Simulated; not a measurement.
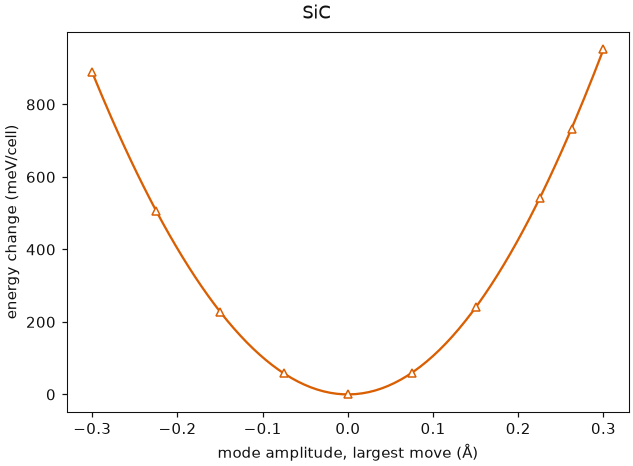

The plot gives the computed energy change against mode amplitude for SiC, space group P6_3mc (No. 186).

The given structure:
```xyz
4
Lattice="3.0760 0.0000 0.0000 -1.5380 2.6639 0.0000 0.0000 0.0000 5.0480" Properties=species:S:1:pos:R:3 pbc="T T T"
Si    0.0000    1.7759    0.0000
Si    1.5380    0.8880    2.5240
C     0.0000    1.7759    1.9435
C     1.5380    0.8880    4.4675
```

Displacement pattern for amplitude 1 (x, y, z for each atom, in the order of the cell):
| atom | x | y | z |
| --- | --- | --- | --- |
| Si1 | 0.00 | 1.00 | 0.00 |
| Si2 | 0.00 | −1.00 | 0.00 |
| C3 | 0.00 | −0.90 | 0.00 |
| C4 | 0.00 | 0.90 | 0.00 |

Computed with an electronic-structure code: a normal mode of the cell frozen into a crystal at growing amplitude, by plane-wave density functional theory with PAW datasets, free energies less that of the undisturbed cell, pressure positive in compression; scalar-relativistic. Level: r2SCAN, no spin polarisation.

- wave cutoff: 500 eV
- k mesh: 12×12×6
- occupations: Gaussian
- smearing width: 0.05 eV
- k shift: (0, 0, 0) (mesh steps)
- start: as given

From this curve and the settings, what does the calculation give for the force along the mode, pressure and gap on the k mesh at the same points?

The force along the mode falls from 5.7 eV/Å at mode amplitude −0.3000 Å to −6.1 eV/Å at 0.3000 Å, and changes sign near 0.000 Å. The pressure goes from −1.121 GPa at mode amplitude −0.3000 Å to −0.780 GPa at 0.3000 Å, not monotonically, with a high of 0.188 GPa at 0.0000 Å, and changes sign near −0.094 Å and 0.100 Å. The gap on the k mesh stays open and runs from 1.718 eV at mode amplitude −0.3000 Å to 1.528 eV at 0.3000 Å, with its largest value, 2.692 eV, at 0.0000 Å.

| mode amplitude, largest move (Å) | force along the mode (eV/Å) | pressure (GPa) | gap on the k mesh (eV) |
| --- | --- | --- | --- |
| −0.3000 | 5.7 | −1.121 | 1.718 |
| −0.2250 | 4.4 | −0.673 | 2.118 |
| −0.1500 | 3.0 | −0.231 | 2.426 |
| −0.0750 | 1.5 | 0.079 | 2.623 |
| 0.0000 | 0.0 | 0.188 | 2.692 |
| 0.0750 | −1.6 | 0.087 | 2.619 |
| 0.1500 | −3.2 | −0.171 | 2.394 |
| 0.2250 | −4.8 | −0.494 | 2.024 |
| 0.2625 | −5.5 | −0.647 | 1.790 |
| 0.3000 | −6.1 | −0.780 | 1.528 |

Limits of the calculation: reference crystal is not relaxed.

Cost: 10 of the runs behind this (r2SCAN single point; inputs of 4 atoms) took 2.8 to 6.7 s of wall time each (median 2.8 s), on 1 to 2 threads of AMD EPYC 9R45 (Zen 5) or Intel Xeon Platinum 8488C (Sapphire Rapids). Launch command of the longest: `dft run input.yaml --threads 1 --pin off --max-ram 2560MiB --backend cpu --events-out ev --progress --plain --runs-dir out`. The hosts were shared with other jobs. The program was a development build.
